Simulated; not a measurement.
Consider CaCd$_{2}$As$_{2}$.

Space group P-3m1; the calculation finds a residual pressure of about 2 GPa at this fixed cell.

Input file:

```
crystal:
  lattice:
    - [4.391, 0.0, 0.0]
    - [-2.1955, 3.802717548, 0.0]
    - [0.0, 0.0, 7.184]
  atoms:
    - { symbol: Ca, position: [0.0, 0.0, 0.0] }
    - { symbol: Cd, position: [0.3333333333, 0.6666666667, 0.6331] }
    - { symbol: Cd, position: [0.6666666667, 0.3333333333, 0.3669] }
    - { symbol: As, position: [0.3333333333, 0.6666666667, 0.2382] }
    - { symbol: As, position: [0.6666666667, 0.3333333333, 0.7618] }
basis:
  ecutwfc: 420
  fft_grid_basis: typed
kpoints:
  mp_grid: { grid: [9, 9, 6] }
hamiltonian:
  xc: pbe
  pseudopotentials: { kind: paw }
scf:
  occupations: { method: gaussian, width: 0.05 }
output:
  forces: true
  stress: true
  eigenvalues: true
  bader: true
  write_density: true
  volumetric_format: npy
  elf: true
```

Command:

```sh
dft run input.yaml --threads 2 --pin off --max-ram 4096MiB --backend cpu --events-out ev --progress --plain --runs-dir out
```

The picture shows the conventional cell (a = 4.39 Å, b = 4.39 Å, c = 7.18 Å, α = 90.00°, β = 90.00°, γ = 120.00°).

Method: DFT PBE, scalar-relativistic, plane waves, PAW.

Question: Predict the deformation density (crystal less neutral atoms): where will charge gather?

Answer: As–Cd (2.70 Å): Δρ is +0.05 e/Å³ at the midpoint.
- As–Ca (3.06 Å): Δρ is +0.02 e/Å³ at the midpoint.
- Cd–Cd (3.18 Å): Δρ is about zero at the midpoint.
- Over the whole cell, outside the masked cores, the largest gain, 0.06 e/Å³, lies 1.2 Å from an arsenic nucleus and 1.5 Å from a cadmium one, and the largest loss lies at the edge of the masked core of Cd.
- The rearranged charge, half the integral of |Δρ|, is about 0.21 e an atom.
- Bader charges: Ca +1.40, Cd +0.41 and As −1.11 e.

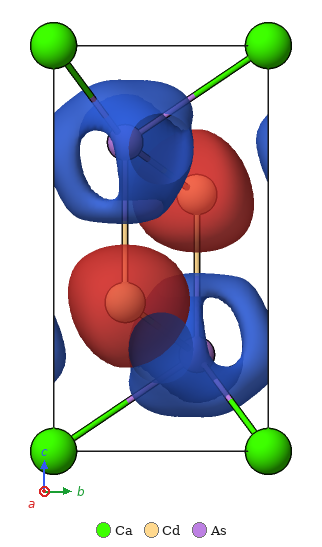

Computed deformation density: blue surfaces at +0.03 and red ones at −0.03 e/Å³, in the conventional cell seen along the a axis (the regions close to the nuclei are left out).

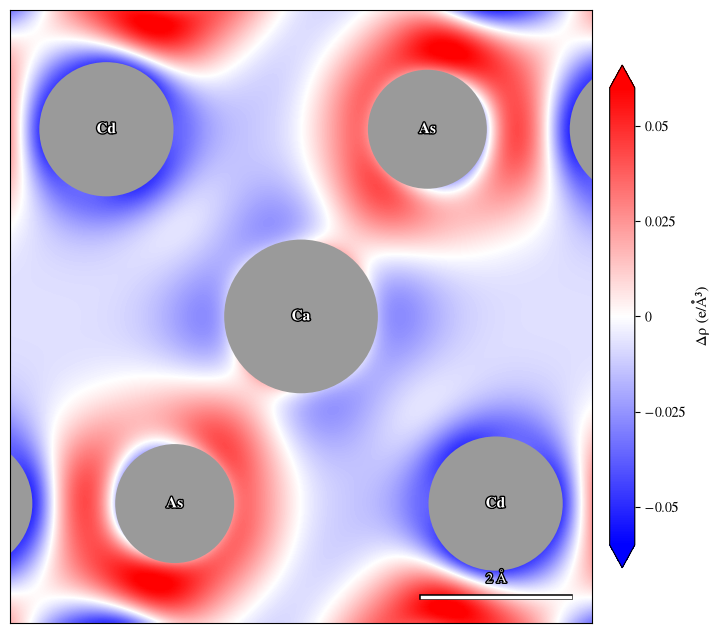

Computed deformation density: a map on the (110) plane of the conventional cell, with grey discs over the atomic cores.

Cores are masked to 1.0 Å (Ca), 0.9 Å (Cd) and 0.8 Å (As).

In a PAW calculation such maps are meaningful between the atoms, not at the nuclei.

Cost: the run behind this (5 atoms in its input) needed 46 s on 2 threads of Arm Neoverse N1, with a peak memory of 0.56 GiB. The host was shared with other jobs. The program was a development build.
